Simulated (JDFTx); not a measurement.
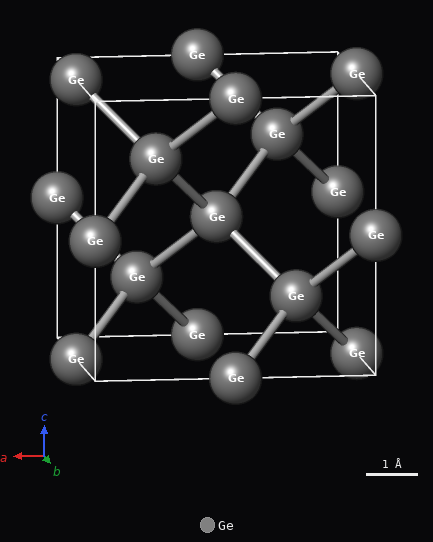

**Figure 1.** The structure (ball-and-stick view of the cell 4 times as large as that of the calculation, set on its symmetry axes, seen at an oblique angle).

**Ge: single-point calculation at one volume of an equation of state**

- system: Ge (Fd-3m, 2 atoms in the cell)
- method: Kohn-Sham DFT of a periodic cell, PBEsol, PseudoDojo-SR-PBEsol-0.4.1-standard, no spin polarisation (JDFTx 1.7.0 (patched build))

The structure derives from an entry of the Crystallography Open Database. It belongs to a series of runs on one base structure; here: volume scaled by 0.98.

Log
```
*************** JDFTx 1.7.0 (patched build) ***************

Input parsed successfully to the following command list (including defaults):
[... the input with its defaults ...]

---------- Setting up symmetries ----------

Found 48 point-group symmetries of the bravais lattice
Found 48 space-group symmetries with basis
Applied RMS atom displacement 0 bohrs to make symmetries exact.

---------- Initializing the Grid ----------
R =
[            0      5.30999      5.30999  ]
[      5.30999            0      5.30999  ]
[      5.30999      5.30999            0  ]
unit cell volume = 299.44
G =
[  -0.591639   0.591639   0.591639  ]
[   0.591639  -0.591639   0.591639  ]
[   0.591639   0.591639  -0.591639  ]
Minimum fftbox size, Smin = [  60  60  60  ]
Chosen fftbox size, S = [  60  60  60  ]

---------- Initializing tighter grid for wavefunction operations ----------
R =
[            0      5.30999      5.30999  ]
[      5.30999            0      5.30999  ]
[      5.30999      5.30999            0  ]
unit cell volume = 299.44
G =
[  -0.591639   0.591639   0.591639  ]
[   0.591639  -0.591639   0.591639  ]
[   0.591639   0.591639  -0.591639  ]
Minimum fftbox size, Smin = [  44  44  44  ]
Chosen fftbox size, S = [  48  48  48  ]

---------- Exchange Correlation functional ----------
Initalized PBEsol GGA exchange.
Initalized PBEsol GGA correlation.

---------- Setting up pseudopotentials ----------
Width of ionic core gaussian charges (only for fluid interactions / plotting) set to 0

Reading pseudopotential file 'pseudo/Ge.upf':
  'Ge' pseudopotential, 'PBESOL' functional
  Generated using ONCVPSP code by D. R. Hamann
  14 valence electrons, 3 orbitals, 6 projectors, 1001 radial grid points, with lMax = 2
    3D    l: 2   occupation: 10.0   eigenvalue: -1.077211
    4S    l: 0   occupation:  2.0   eigenvalue: -0.431575
    4P    l: 1   occupation:  2.0   eigenvalue: -0.143216
  Core radius for overlap checks: 1.83 bohrs.

Initialized 1 species with 2 total atoms.

Folded 1 k-points by 8x8x8 to 512 k-points.

---------- Setting up k-points, bands, fillings ----------
Reduced to 29 k-points under symmetry.
Computing the number of bands and number of electrons
Calculating initial fillings.
nElectrons:  28.000000   nBands: 21   nStates: 29

----- Setting up reduced wavefunction bases (one per k-point) -----
average nbasis = 3483.865 , ideal nbasis = 3483.381

---------- Setting up ewald sum ----------
Optimum gaussian width for ewald sums = 2.411704 bohr.
Real space sum over 1331 unit cells with max indices [  5  5  5  ]
Reciprocal space sum over 2197 terms with max indices [  6  6  6  ]

---------- Allocating electronic variables ----------
Initializing wave functions:  linear combination of atomic orbitals
Note: number of bands (21) exceeds available atomic orbitals (18)
Ge pseudo-atom occupations:   s ( 2 )  p ( 2 )  d ( 10 )
	FillingsUpdate:  mu: +0.360225091  nElectrons: 28.000000
LCAOMinimize: Iter:   0  F: -159.8492160995003246  |grad|_K:  4.488e-05  alpha:  1.000e+00
	FillingsUpdate:  mu: +0.360328035  nElectrons: 28.000000
LCAOMinimize: Iter:   1  F: -159.8492284416651330  |grad|_K:  1.987e-06  alpha:  9.587e-01  linmin: -7.881e-03  cgtest:  1.340e-01
LCAOMinimize: Encountered beta<0, resetting CG.
	FillingsUpdate:  mu: +0.360315831  nElectrons: 28.000000
LCAOMinimize: Iter:   2  F: -159.8492284647630584  |grad|_K:  1.025e-07  alpha:  9.150e-01  linmin:  1.330e-04  cgtest: -3.693e-04
	FillingsUpdate:  mu: +0.360316161  nElectrons: 28.000000
LCAOMinimize: Iter:   3  F: -159.8492284648239377  |grad|_K:  3.388e-09  alpha:  9.303e-01  linmin: -6.120e-02  cgtest:  9.074e-01
LCAOMinimize: Encountered beta<0, resetting CG.
LCAOMinimize: Converged (|Delta F|<1.000000e-06 for 2 iters).

-------- Electronic minimization -----------
Will mix electronic density at each iteration.
	FillingsUpdate:  mu: +0.360316161  nElectrons: 28.000000
	FillingsUpdate:  mu: +0.350388582  nElectrons: 28.000000
SCF: Cycle:  0   F: -159.891559872619979   dF: -4.233e-02   |Residual|: 4.885e-02   |deigs|: 1.669e-01
	FillingsUpdate:  mu: +0.353724979  nElectrons: 28.000000
SCF: Cycle:  1   F: -159.892600326880824   dF: -1.040e-03   |Residual|: 2.726e-02   |deigs|: 5.458e-03
	FillingsUpdate:  mu: +0.358659527  nElectrons: 28.000000
SCF: Cycle:  2   F: -159.892826691399591   dF: -2.264e-04   |Residual|: 4.037e-03   |deigs|: 5.046e-03
	FillingsUpdate:  mu: +0.358806552  nElectrons: 28.000000
SCF: Cycle:  3   F: -159.892831255645461   dF: -4.564e-06   |Residual|: 1.735e-03   |deigs|: 6.174e-04
	FillingsUpdate:  mu: +0.359235431  nElectrons: 28.000000
SCF: Cycle:  4   F: -159.892832991308438   dF: -1.736e-06   |Residual|: 4.855e-04   |deigs|: 5.350e-04
	FillingsUpdate:  mu: +0.359348383  nElectrons: 28.000000
SCF: Cycle:  5   F: -159.892833208764785   dF: -2.175e-07   |Residual|: 2.681e-04   |deigs|: 8.345e-05
	FillingsUpdate:  mu: +0.359314019  nElectrons: 28.000000
SCF: Cycle:  6   F: -159.892833275445184   dF: -6.668e-08   |Residual|: 4.245e-05   |deigs|: 5.651e-05
	FillingsUpdate:  mu: +0.359314265  nElectrons: 28.000000
SCF: Cycle:  7   F: -159.892833292760372   dF: -1.732e-08   |Residual|: 1.778e-05   |deigs|: 3.073e-05
	FillingsUpdate:  mu: +0.359315967  nElectrons: 28.000000
SCF: Cycle:  8   F: -159.892833298626243   dF: -5.866e-09   |Residual|: 1.296e-05   |deigs|: 2.300e-04
	FillingsUpdate:  mu: +0.359316193  nElectrons: 28.000000
SCF: Cycle:  9   F: -159.892833300534221   dF: -1.908e-09   |Residual|: 1.795e-06   |deigs|: 9.180e-05
	FillingsUpdate:  mu: +0.359316322  nElectrons: 28.000000
SCF: Cycle: 10   F: -159.892833301271423   dF: -7.372e-10   |Residual|: 1.101e-06   |deigs|: 1.504e-05
	FillingsUpdate:  mu: +0.359316337  nElectrons: 28.000000
SCF: Cycle: 11   F: -159.892833301523524   dF: -2.521e-10   |Residual|: 5.676e-07   |deigs|: 1.094e-05
SCF: Converged (|Delta E|<1.000000e-09 for 2 iters).

Setting wave functions to eigenvectors of Hamiltonian

# Stress tensor in Cartesian coordinates [Eh/a0^3]:
[ -7.06233e-05            0            0  ]
[            0 -7.06233e-05            0  ]
[            0            0 -7.06233e-05  ]

# Ionic positions in lattice coordinates:
ion Ge   0.750000000000000   0.750000000000000   0.750000000000000 1
ion Ge   0.500000000000000   0.500000000000000   0.500000000000000 1

# Forces in Cartesian coordinates:
force Ge   0.000000000000000   0.000000000000000  -0.000000000000000 1
force Ge  -0.000000000000000  -0.000000000000000   0.000000000000000 1

# Energy components:
   Eewald =      -99.4176316308684704
       EH =       54.8976883452890476
     Eloc =     -130.3569554080359580
      Enl =      -94.3074399391051514
      Exc =      -43.2035462092964124
 Exc_core =       18.5098974961404288
       KE =      133.9851796312360364
-------------------------------------
     Etot =     -159.8928077146404974
       TS =        0.0000255868830304
-------------------------------------
        F =     -159.8928333015235239

IonicMinimize: Iter:   0  F: -159.892833301523524  |grad|_K:  1.678e-35
IonicMinimize: Converged (|grad|_K<1.000000e-04).

#--- Lowdin population analysis ---
# oxidation-state Ge +0.020 +0.020

Dumping 'run.eigStats' ...
	eMin: -0.559742 at state 19 ( [ +0.000000 +0.375000 -0.375000 ] spin 0 )
	HOMO: +0.356682 at state 0 ( [ +0.000000 +0.000000 +0.000000 ] spin 0 )
	mu  : +0.359316
	LUMO: +0.362930 at state 0 ( [ +0.000000 +0.000000 +0.000000 ] spin 0 )
	eMax: +0.860403 at state 19 ( [ +0.000000 +0.375000 -0.375000 ] spin 0 )
	HOMO-LUMO gap: +0.006249
	Optical gap  : +0.006249 at state 0 ( [ +0.000000 +0.000000 +0.000000 ] spin 0 )
Done!
```

This output came from the following input.

Input
```
lattice \
    0.0000000000     2.8099234548     2.8099234548 \
    2.8099234548     0.0000000000     2.8099234548 \
    2.8099234548     2.8099234548     0.0000000000
latt-scale 1.889726124626 1.889726124626 1.889726124626
coords-type Lattice
ion Ge     0.7500000000     0.7500000000     0.7500000000 1
ion Ge     0.5000000000     0.5000000000     0.5000000000 1

ion-species pseudo/Ge.upf
elec-cutoff 39 312
elec-ex-corr gga-PBEsol
kpoint-folding 8 8 8
elec-smearing Fermi 0.0018374661
elec-n-bands 21
electronic-SCF nIterations 100 energyDiffThreshold 1e-09
electronic-minimize nIterations 30 energyDiffThreshold 1e-7
forces-output-coords Cartesian

dump-name run.$VAR
dump End Ecomponents EigStats BandEigs Kpoints Forces Stress
```

Command:
```bash
jdftx -c 1 -i Ge.in -o Ge.out
```

Results in brief

| quantity | value |
| --- | --- |
| outcome | converged |
| space group (tolerance 0.01 Å) | Fd-3m (227) |
| electrons treated | 28 |
| free energy | −4350.9056 eV |
| Fermi energy | 9.777 eV |
| gap on the k-point mesh | 0.17 eV |
| pressure | 2.08 GPa |
| largest force (length of the vector) | under 0.001 eV/Å |
| hardware | 1 thread of Arm Neoverse V1, 24 GiB of memory available, shared host |
| wall time | 2.1 min |
| peak memory | 0.15 GiB |
